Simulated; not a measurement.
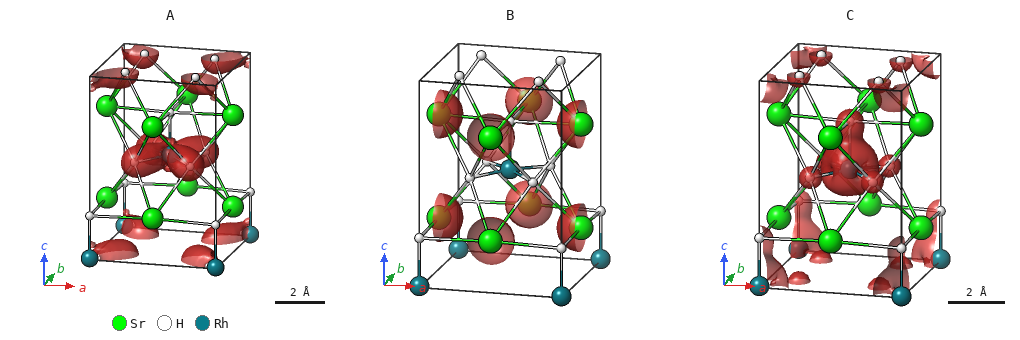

Sr$_{2}$H$_{5}$Rh: densities of the states in three energy windows, as isosurfaces (each at a level of its own) in the conventional cell.

Space group I4mm. The cell comes from a database of computed structures, not from a measurement.

Computed with DFT PBE, scalar-relativistic, plane waves, PAW.

Core electrons are frozen (PAW), so the fields are smoothed inside the atomic spheres.

Q: Match the panels to the energy ranges (zero at the valence-band maximum): −17.6 to −17.1 eV, −7.3 to −5.5 eV and −5.0 to −1.9 eV.

A: Panel A: −7.3 to −5.5 eV, a separate group of bands, mainly H 1s (50 %), Rh 4d (35 %) and Rh 5s (10 %).
Panel B: −17.6 to −17.1 eV, a separate group of bands (semicore or deep states), mainly Sr 4p (over 95 %).
Panel C: −5.0 to −1.9 eV, a separate group of bands, mainly Rh 4d (55 %) and H 1s (40 %).
The characters are Löwdin shares on a minimal set of atomic orbitals.

The run took 29 s on 2 threads of Intel(R) Xeon(R) Processor @ 2.50GHz (Skylake/Cascade Lake), on a shared host, peak memory 0.55 GiB.
